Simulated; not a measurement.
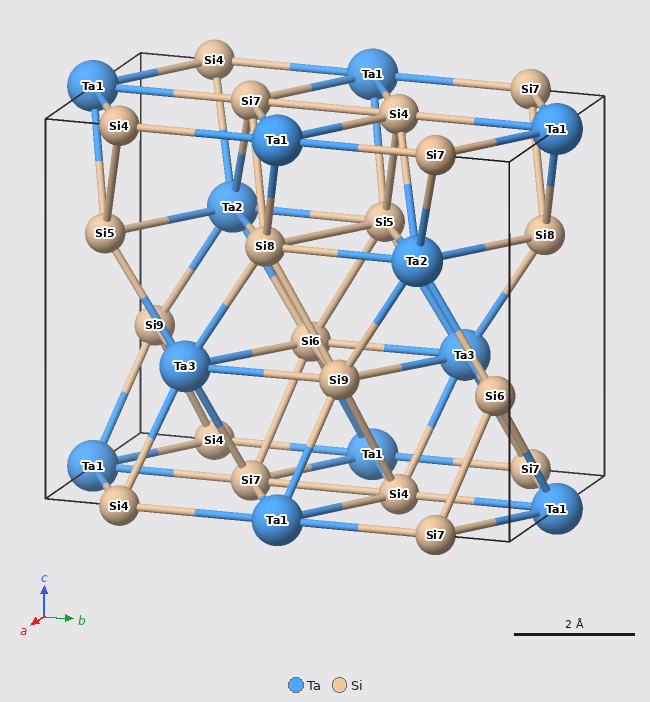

The structure (ball-and-stick view of the cell 2 times as large as that of the calculation, set on its symmetry axes, seen slightly off an axis; atoms are numbered from 1 in the order of the input).

**TaSi2: a changed input and its effect**

System: TaSi2 (C222, 9 atoms in the cell).
Method of run A: DFT PBEsol, scalar-relativistic, plane waves, PAW, no spin polarisation.

The structure derives from an entry of the Crystallography Open Database. Text and figures count atoms from 1; the logs count them from 0 in places.

### The input, run A
```yaml
crystal:
  lattice:
    - [4.6181605344, 0.0, 0.0]
    - [-2.3090802672, 4.1231384964, 0.0]
    - [0.0, 0.0, 6.5561430355]
  atoms:
    - { symbol: Ta, position: [0.5, 0.0, 0.0] }
    - { symbol: Ta, position: [0.5, 0.5, 0.6666666667] }
    - { symbol: Ta, position: [0.0, 0.5, 0.3333333333] }
    - { symbol: Si, position: [0.1592827538, 0.3185655076, 0.0] }
    - { symbol: Si, position: [0.8407172462, 0.1592827538, 0.6666666667] }
    - { symbol: Si, position: [0.6814344924, 0.8407172462, 0.3333333333] }
    - { symbol: Si, position: [0.8407172462, 0.6814344924, 0.0] }
    - { symbol: Si, position: [0.1592827538, 0.8407172462, 0.6666666667] }
    - { symbol: Si, position: [0.3185655076, 0.1592827538, 0.3333333333] }
basis:
  ecutwfc: 420
kpoints:
  mp_grid: { grid: [12, 12, 6] }
hamiltonian:
  xc: pbesol
scf:
  occupations: { method: gaussian, width: 0.15 }
output:
  forces: true
  stress: true
  eigenvalues: true
```

Command:
```bash
dft run input.yaml --threads 2 --pin off --max-ram 5120MiB --backend cpu --events-out ev --progress --plain --runs-dir out
```

Hardware: 2 threads of AMD EPYC (Zen 3), 189 GiB of memory available, shared host.

### Output, shortened to warnings, some set-up lines, iterations and results (run A)
```
Basis set: ecut = 420 eV, 2439 PW (Γ), exchange–correlation on 64×64×90 points (8 copies of the dense FFT grid, shifted against one another)
Symmetry: 4 space group operations
k-points: 172 of 864 (time reversal used)
Initial density: superposition of atomic densities (neutral atoms: chi_scale 0, normalization atom), corrected by the library's trained network
[...]
SCF iter   1: F=—  HF=-33153.570947 eV  |F-HF|=—  |Δ(HF+E_count)|=         —  Δρ=5.36e-3  dr2=4.14e-2  ethr=1.77e-3  ⟨swp⟩=6.9  Hψ=32875  notcnv=0
SCF iter   2: F=—  HF=-33153.564910 eV  |F-HF|=—  |Δ(HF+E_count)|=   6.04e-3  Δρ=2.73e-3  dr2=6.72e-3  ethr=6.57e-5  ⟨swp⟩=2.0  Hψ=9143  notcnv=0
SCF iter   3: F=—  HF=-33153.564284 eV  |F-HF|=—  |Δ(HF+E_count)|=   6.26e-4  Δρ=6.75e-4  dr2=4.01e-4  ethr=1.07e-5  ⟨swp⟩=2.1  Hψ=8327  notcnv=0
SCF iter   4: F=—  HF=-33153.564249 eV  |F-HF|=—  |Δ(HF+E_count)|=   3.59e-5  Δρ=8.70e-5  dr2=1.06e-5  ethr=6.37e-7  ⟨swp⟩=2.0  Hψ=9097  notcnv=0
SCF iter   5: F=—  HF=-33153.564342 eV  |F-HF|=—  |Δ(HF+E_count)|=   9.36e-5  Δρ=2.81e-5  dr2=1.93e-6  ethr=1.68e-8  ⟨swp⟩=2.0  Hψ=9961  notcnv=0
SCF iter   6: F=-33153.564342 eV  HF=-33153.564342 eV  |F-HF|=1.48e-8  |Δ(HF+E_count)|=   3.36e-7  Δρ=4.99e-6  dr2=3.12e-8  ethr=1.59e-10  ⟨swp⟩=9.6  Hψ=34907  notcnv=0
SCF 1 converged in 6 iterations: F = -33153.564342 eV  dr2 = 3.12e-8
SCF converged after 6 iterations
Free energy (F): -33153.564342 eV
Harris-Foulkes:  -33153.564342 eV  (|F-HF|=1.48e-8)
Internal energy: -33153.523493 eV  (E = F + TS)
E sigma→0 (E₀):  -33153.543917 eV
Entropy (-TS):   -0.040849 eV (-4.539 meV/atom)
Fermi energy:    15.812491 eV
--- Per-component energies (eV) ---
  E_band       = -216.628054
  E_kinetic    = 1373.577662
  E_local      = -2272.457220  (includes V_loc(G=0)·N_el)
  E_nonlocal   = 207.494971
  E_hartree    = 876.927225
  E_xc         = -995.990680
  E_vxc        = -914.568493  (∫ρ·V_xc dr)
  E_paw        = -27813.714287  (= ΣΔE_a)
  E_vpaw       = -364.524201  (= ΣTr[D̂ρ^β])
  E_aug_tail   = 0.000440  (compensation charges beyond the density's cutoff)
  E_ewald      = -4530.191908
  E_core_change = 0.830303  (= ΣΔE_core)
  E_smearing   = -0.040849  (= −TS)
  E_closure    = 0.000000  (closes the sum)
  Σ components = -33153.564342   (vs F -33153.564342, Δ=0.00e0)
--- Forces (eV/Å), atoms counted from 1 ---
  atom   1  Ta     0.00000000    -0.00000000     0.00000000
  atom   2  Ta     0.00000000    -0.00000000    -0.12902926
  atom   3  Ta     0.00000000     0.00000000     0.12902926
  atom   4  Si     0.00000000     0.05700753     0.00000000
  atom   5  Si    -0.10771039    -0.03285277    -0.07488320
  atom   6  Si    -0.10771039     0.03285277     0.07488320
  atom   7  Si     0.00000000    -0.05700753     0.00000000
  atom   8  Si     0.10771039     0.03285277    -0.07488320
  atom   9  Si     0.10771039    -0.03285277     0.07488320
  max |Σ_I F_I| component: 1.11e-16 eV/Å
--- Stress (GPa, compression-positive) ---
       13.019769      -0.000000       0.000000
       -0.000000       2.514153       0.000000
        0.000000       0.000000       3.211047
  P = ⅓ Tr σ = 6.2483 GPa (62.483 kbar)
```

The input of run B differs as follows (lines with − go, lines with + come):
```diff
-  ecutwfc: 420
+  ecutwfc: "36.7 Ry"
+  xc_grid: 2
+  dispersion: d4
```

What does this change do to the results?

The total energies belong to different models, so their difference says nothing on which is more stable or more accurate. The pressure goes from 6.25 to 3.51 GPa. The number of SCF iterations is the same. The plane waves at Γ go from 2439 to 3169.

### Output, shortened to warnings, some set-up lines, iterations and results (run B)
```
Basis set: ecut = 499.3289376138798 eV, 3169 PW (Γ), exchange–correlation on 72×72×96 points (8 copies of the dense FFT grid, shifted against one another)
Symmetry: 4 space group operations
k-points: 172 of 864 (time reversal used)
Initial density: superposition of atomic densities (neutral atoms: chi_scale 0, normalization atom), corrected by the library's trained network
[...]
SCF iter   1: F=—  HF=-33155.858829 eV  |F-HF|=—  |Δ(HF+E_count)|=         —  Δρ=5.39e-3  dr2=4.15e-2  ethr=1.77e-3  ⟨swp⟩=7.0  Hψ=32927  notcnv=0
SCF iter   2: F=—  HF=-33155.852871 eV  |F-HF|=—  |Δ(HF+E_count)|=   5.96e-3  Δρ=2.74e-3  dr2=6.67e-3  ethr=6.59e-5  ⟨swp⟩=2.1  Hψ=9306  notcnv=0  defer=1
SCF iter   3: F=—  HF=-33155.852267 eV  |F-HF|=—  |Δ(HF+E_count)|=   6.04e-4  Δρ=6.82e-4  dr2=4.11e-4  ethr=1.06e-5  ⟨swp⟩=2.1  Hψ=8371  notcnv=0  defer=1
SCF iter   4: F=—  HF=-33155.852232 eV  |F-HF|=—  |Δ(HF+E_count)|=   3.50e-5  Δρ=8.73e-5  dr2=1.04e-5  ethr=6.52e-7  ⟨swp⟩=2.0  Hψ=9115  notcnv=0  defer=1
SCF iter   5: F=—  HF=-33155.852165 eV  |F-HF|=—  |Δ(HF+E_count)|=   6.66e-5  Δρ=2.73e-5  dr2=1.87e-6  ethr=1.65e-8  ⟨swp⟩=2.0  Hψ=9951  notcnv=0  defer=1
SCF iter   6: F=-33155.852165 eV  HF=-33155.852165 eV  |F-HF|=1.73e-8  |Δ(HF+E_count)|=   3.23e-7  Δρ=5.07e-6  dr2=3.39e-8  ethr=1.59e-10  ⟨swp⟩=9.7  Hψ=35376  notcnv=0
SCF 1 converged in 6 iterations: F = -33155.852165 eV  dr2 = 3.39e-8
SCF converged after 6 iterations
Free energy (F): -33155.852165 eV
Harris-Foulkes:  -33155.852165 eV  (|F-HF|=1.73e-8)
Internal energy: -33155.811315 eV  (E = F + TS)
E sigma→0 (E₀):  -33155.831740 eV
Entropy (-TS):   -0.040850 eV (-4.539 meV/atom)
Fermi energy:    15.812415 eV
--- Per-component energies (eV) ---
  E_band       = -216.631824
  E_kinetic    = 1373.570960
  E_local      = -2272.451814  (includes V_loc(G=0)·N_el)
  E_nonlocal   = 207.503755
  E_hartree    = 876.923727
  E_xc         = -995.983014
  E_vxc        = -914.559466  (∫ρ·V_xc dr)
  E_paw        = -27813.728598  (= ΣΔE_a)
  E_vpaw       = -364.536709  (= ΣTr[D̂ρ^β])
  E_aug_tail   = 0.000254  (compensation charges beyond the density's cutoff)
  E_ewald      = -4530.191908
  E_disp       = -2.284980  (pairwise vdW)
  E_core_change = 0.830303  (= ΣΔE_core)
  E_smearing   = -0.040850  (= −TS)
  E_closure    = 0.000000  (closes the sum)
  Σ components = -33155.852165   (vs F -33155.852165, Δ=0.00e0)
--- Forces (eV/Å), atoms counted from 1 ---
  atom   1  Ta     0.00000000    -0.00000000     0.00000000
  atom   2  Ta     0.00000000    -0.00000000    -0.12886453
  atom   3  Ta    -0.00000000     0.00000000     0.12886453
  atom   4  Si     0.00000000     0.05772019     0.00000000
  atom   5  Si    -0.10814038    -0.03238247    -0.07490875
  atom   6  Si    -0.10814038     0.03238247     0.07490875
  atom   7  Si     0.00000000    -0.05772019     0.00000000
  atom   8  Si     0.10814038     0.03238247    -0.07490875
  atom   9  Si     0.10814038    -0.03238247     0.07490875
  max |Σ_I F_I| component: 9.71e-17 eV/Å
--- Stress (GPa, compression-positive) ---
       10.282371      -0.000000       0.000000
       -0.000000      -0.228650       0.000000
        0.000000       0.000000       0.487374
  P = ⅓ Tr σ = 3.5137 GPa (35.137 kbar)
```

### The two runs side by side

```csv
quantity,run A,run B
outcome,converged,converged
free energy per atom (eV),−3683.7294,−3683.9836
"energy per atom, smearing taken to zero (eV)",−3683.7271,−3683.9813
gap on the mesh (eV),0.00,0.00
pressure (GPa),6.25,3.51
largest force (eV/Å),0.135,0.135
SCF iterations,6,6
irreducible k-points,172,172
plane waves at Γ,2439,3169
wall time (shared host),1.8 min,2.3 min
```

For both runs: Spin–orbit coupling is left out, which matters for Ta.
